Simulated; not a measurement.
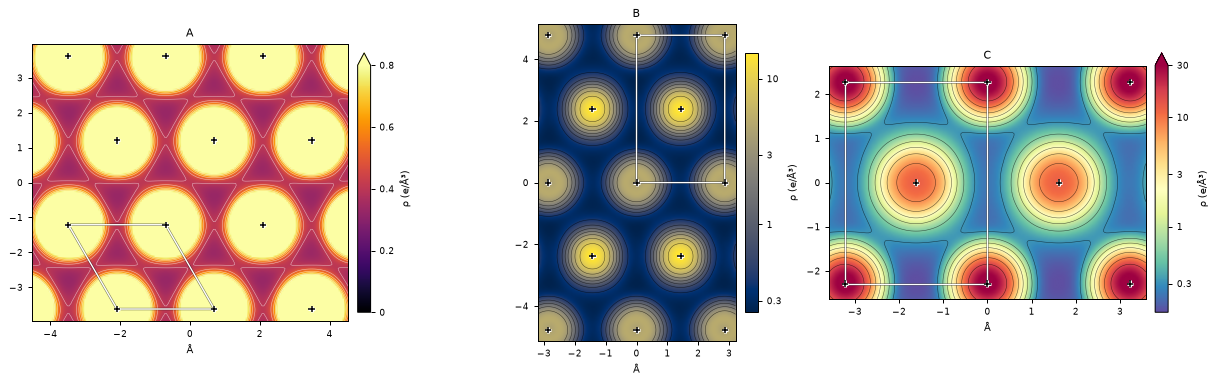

The valence pseudo-density of 3 systems, each on a plane through atoms (crosses mark nuclei in the plane).

Theory: DFT, r2SCAN, PAW with the program's default frozen-core files, scalar-relativistic.

System 1: Re, the (001) plane of the conventional cell. Space group P6₃/mmc; a cell that goes back to a database of computed crystals (as listed there, or changed since), not necessarily the ambient phase; computed pressure about −12 GPa in this cell; computed without spin polarisation.

System 2: NbRh, the (101) plane of the conventional cell. Space group P4/mmm; changed on purpose from its base cell (atoms shaken by about 0.15 Å, then relaxed with the cell); computed without spin polarisation.

System 3: HfPt, the (011̄) plane of the conventional cell. Space group Pm-3m; computed pressure about 18 GPa in this cell.

Question: Which map belongs to which system?

Answer: Panel A is system 1, Re: the plane holds Re. Re–Re (2.79 Å): ρ at the midpoint is about 0.4 e/Å³. Panel B is system 2, NbRh: the plane holds Nb and Rh. Nb–Rh (2.78 Å): the density is about 0.32 e/Å³ at the midpoint. Panel C is system 3, HfPt: the plane holds Hf and Pt. Hf–Pt (2.80 Å): ρ is about 0.34 e/Å³ halfway.

Run times: 3 timed runs behind this (inputs of 2 atoms) took 6.2 s to 2.9 min of wall time each, on one thread of AMD EPYC 7R43 (Zen 3) or Intel Xeon 6975P-C (Granite Rapids), where recorded. Launch command: `dft run input.yaml --threads 1 --pin off --max-ram 2048MiB --backend cpu --events-out ev --progress --plain --runs-dir out`. Some hosts were shared, and the program was a development build.
